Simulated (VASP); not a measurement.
Crystal: SrAlSi, a cell listed in the Materials Project, as set up for an electronic-structure calculation.

```cif
data_structure
_symmetry_space_group_name_H-M 'P 1'
_symmetry_Int_Tables_number 1
_cell_length_a 4.2498
_cell_length_b 4.2498
_cell_length_c 4.7795
_cell_angle_alpha 90.000
_cell_angle_beta 90.000
_cell_angle_gamma 120.000
_cell_volume 74.76
loop_
_atom_site_label
_atom_site_type_symbol
_atom_site_fract_x
_atom_site_fract_y
_atom_site_fract_z
_atom_site_occupancy
Sr1 Sr 0.00000 0.00000 0.00000 1
Si1 Si 0.33333 0.66667 0.50000 1
Al1 Al 0.66667 0.33333 0.50000 1
```

Question: What does its first Brillouin zone look like, and which path through it is standard?

Answer: It has a primitive hexagonal lattice (hP; extended symbol hP2). The zone is a hexagonal prism in its combinatorial type: 8 faces (6 with 4 edges, 2 with 6 edges), 18 edges, 12 vertices. Path: Γ–M–K–Γ–A–L–H–A | L–M | H–K.

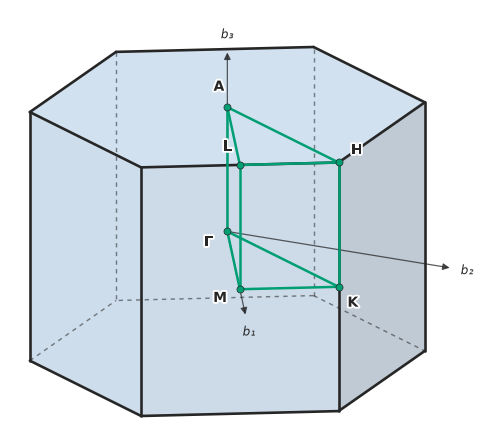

Labels and path follow the convention of Hinuma et al. (2017), as computed by seekpath; the arrows show the directions of the reciprocal primitive vectors b₁, b₂, b₃, in which coordinates are given; lengths include the factor 2π.

| point | k₁ | k₂ | k₃ | length of k (1/Å) |
| --- | --- | --- | --- | --- |
| Γ | 0 | 0 | 0 | 0.000 |
| A | 0 | 0 | 1/2 | 0.657 |
| K | 1/3 | 1/3 | 0 | 0.986 |
| H | 1/3 | 1/3 | 1/2 | 1.185 |
| M | 1/2 | 0 | 0 | 0.854 |
| L | 1/2 | 0 | 1/2 | 1.077 |

Timing: the PBE single point behind this (3 atoms in its input) took 28 s of wall time on one MPI rank of Intel Xeon Platinum 8488C (Sapphire Rapids). Command: `mpirun -np 1 vasp_std > vasp.out`. The host was shared with other jobs.
